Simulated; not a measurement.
Input file:

```
crystal:
  lattice:
    - [2.0853537864, 1.20397957, 6.9123453563]
    - [-2.0853537864, 1.20397957, 6.9123453563]
    - [0.0, -2.4079591399, 6.9123453563]
  atoms:
    - { symbol: Na, position: [0.5, 0.5, 0.5] }
    - { symbol: Gd, position: [0.0, 0.0, 0.0] }
    - { symbol: Se, position: [0.74453381, 0.74453381, 0.74453381] }
    - { symbol: Se, position: [0.25546619, 0.25546619, 0.25546619] }
kpoints:
  mp_grid: { grid: [6, 6, 6] }
scf:
  occupations: { method: fermi_dirac, width: 0.02 }
hamiltonian:
  xc: pbe
  pseudopotentials: { kind: paw }
output:
  forces: true
  stress: true
  eigenvalues: true
  write_density: true
  write_potential: true
  elf: true
  volumetric_format: npy
```

Launched as:

```sh
dft run input.yaml --threads 2 --pin off --max-ram 6144MiB --backend cpu --events-out ev --progress --plain --runs-dir out
```

Below, planes, directions and counts refer to the conventional cell (a = 4.17 Å, b = 4.17 Å, c = 20.74 Å, α = 90.00°, β = 90.00°, γ = 120.00°).

Space group R-3m; a structure from a database of computed crystals, not necessarily the ambient phase; computed without spin polarisation.

Computed with DFT, PBE, PAW with the program's default frozen-core files, scalar-relativistic.

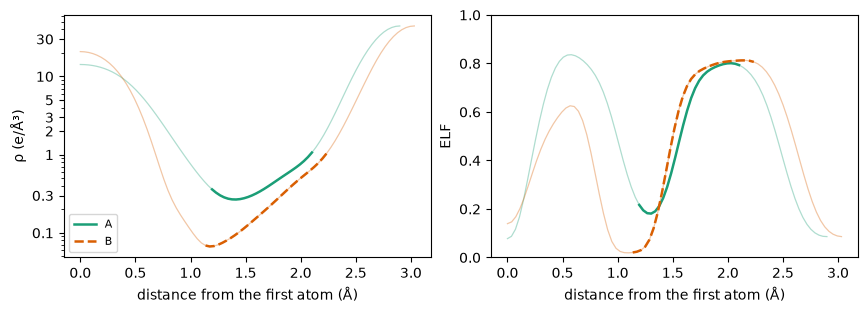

NaGdSe2. Valence electron density and ELF along straight lines between neighbouring atoms. Thin, pale parts lie inside the atomic spheres.

The density is the valence pseudo-density of a PAW calculation; it isn't the true density close to the nuclei.

> Which curve belongs to which contact (Gd–Se and Na–Se)? The first atom named is at distance zero.

Curve A: Gd–Se (2.90 Å): the density is about 0.27 e/Å³ at the midpoint; the ELF is about 0.30 at the midpoint and 0.20 at its lowest between the atoms; no localised pair shows between them. Curve B: Na–Se (3.03 Å): ρ at the midpoint is about 0.12 e/Å³, with its minimum of 0.07 e/Å³ about 1.2 Å from Na; the ELF is about 0.55 at the midpoint.

Run time: the run behind this (4 atoms in its input) took 3.1 s of wall time on 2 threads of AMD EPYC 9R45 (Zen 5), with a peak memory of 0.57 GiB. The host was shared, and the program was a development build.
